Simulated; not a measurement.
A periodic structure is given below.

```cif
data_structure
_symmetry_space_group_name_H-M 'P 63/m m c'
_symmetry_Int_Tables_number 194
_cell_length_a 3.0480
_cell_length_b 3.0480
_cell_length_c 4.9899
_cell_angle_alpha 90.000
_cell_angle_beta 90.000
_cell_angle_gamma 120.000
_cell_volume 40.15
loop_
_atom_site_label
_atom_site_type_symbol
_atom_site_symmetry_multiplicity
_atom_site_Wyckoff_symbol
_atom_site_fract_x
_atom_site_fract_y
_atom_site_fract_z
_atom_site_occupancy
Li1 Li 2 c 0.33333 0.66667 0.25000 1
```

Summarise the structure in words.

Answer. The element is lithium. Space group P6_3/mmc (No. 194), lattice primitive hexagonal. Type of structure: hexagonal close-packed (Mg type). The cell holds two atoms. Each Li has twelve Li in an anticuboctahedral arrangement at 3.05 Å. The bonds build a three-dimensional framework.

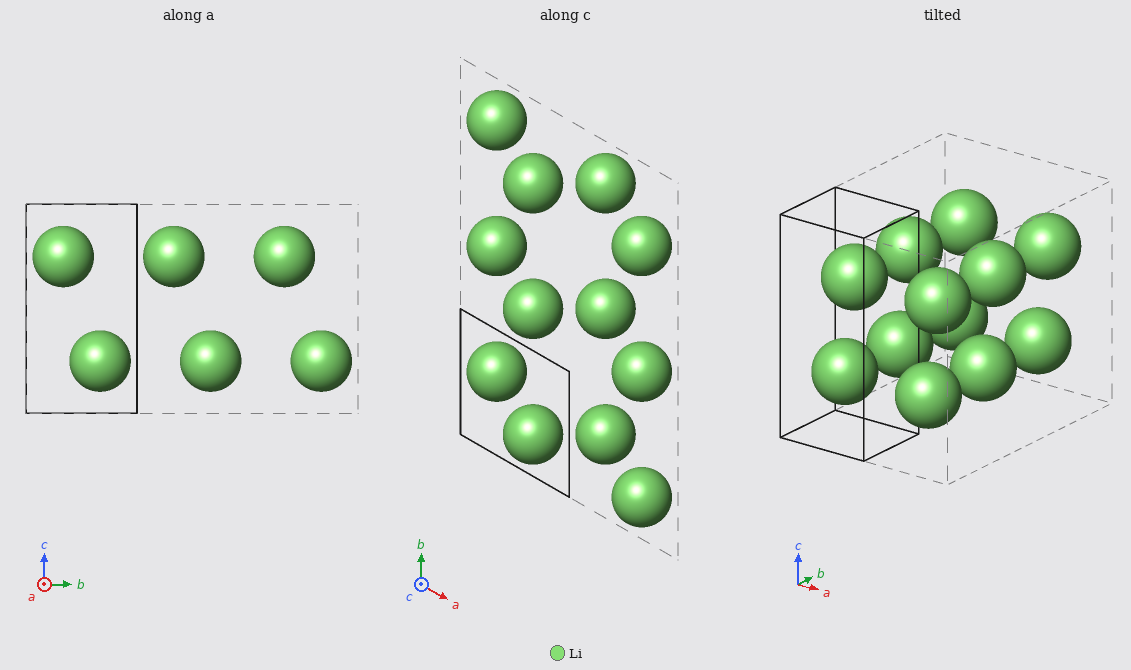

This spheres-only model is shown along the a axis, along the c axis and slightly off an axis. A block of 2×3×1 cells is shown, with one conventional unit cell in solid outline. Colours: lithium green.

The cell started as a measured structure from the Crystallography Open Database. The cell was then strained or its atoms displaced on purpose. It was run through an electronic-structure code as a DFT input.

Timing: the run behind this (2 atoms in its input) took 2.9 s of wall time on one thread of Arm Neoverse V2, with a peak memory of 0.31 GiB. The command was `dft run input.yaml --threads 1 --pin off --max-ram 3072MiB --backend cpu --events-out ev --progress --plain --runs-dir out`. The host was shared, and the program was a development build.
